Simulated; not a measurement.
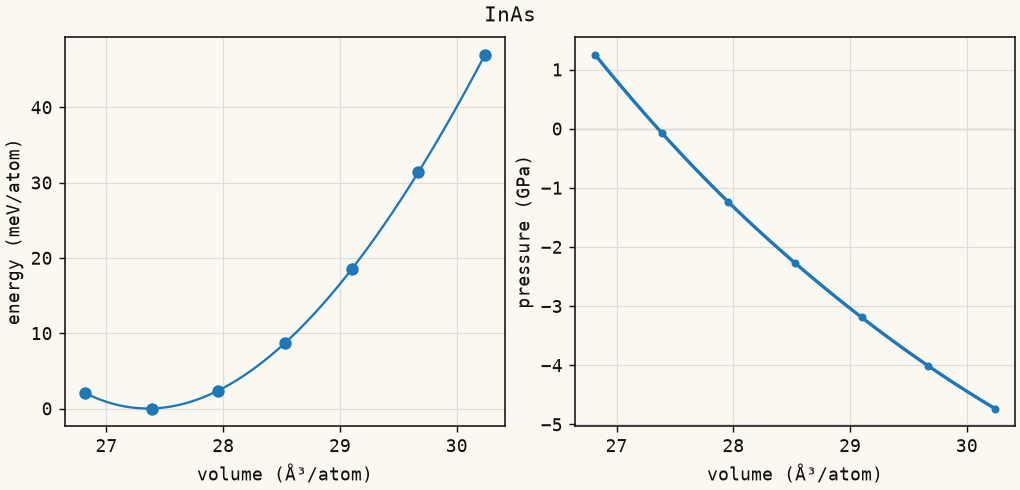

Plotted: energy and pressure against volume for InAs, space group P6_3mc (No. 186).

Cell as given: a = 4.311 Å, b = 4.311 Å, c = 7.089 Å, α = 90.00°, β = 90.00°, γ = 120.00°; 4 atoms.

Calculation: all-electron LAPW DFT, no spin polarisation; energies at scaled volumes of the given cell, shape and fractions fixed, counted from the fit's minimum, third-order Birch-Murnaghan fit. Level: LDA.

```csv
setting,value
k mesh,7×7×4
occupations,Fermi–Dirac
smearing width,0.05 eV
potentials,"all electron LAPW, scalar relativistic"
program settings,basis error eV/atom 0.002
```

Tabulate the plotted points.

```json
{"volume (Å³/atom)": "26.82", "energy (meV/atom)": "2.06", "pressure (GPa)": "1.25"}
{"volume (Å³/atom)": "27.39", "energy (meV/atom)": "0.01", "pressure (GPa)": "-0.07"}
{"volume (Å³/atom)": "27.96", "energy (meV/atom)": "2.39", "pressure (GPa)": "-1.24"}
{"volume (Å³/atom)": "28.53", "energy (meV/atom)": "8.70", "pressure (GPa)": "-2.27"}
{"volume (Å³/atom)": "29.10", "energy (meV/atom)": "18.50", "pressure (GPa)": "-3.19"}
{"volume (Å³/atom)": "29.67", "energy (meV/atom)": "31.37", "pressure (GPa)": "-4.01"}
{"volume (Å³/atom)": "30.24", "energy (meV/atom)": "46.98", "pressure (GPa)": "-4.73"}
```

Caveats: the atomic fractions, and in a volume scan the shape, are frozen while scaling, which makes layered, chain and framework solids too stiff.

A run of the LDA equation of state behind this (4 atoms in its input) took 3.4 min (wall time) on 2 threads of Arm Neoverse V1. The host was shared with other jobs. The program was a development build.
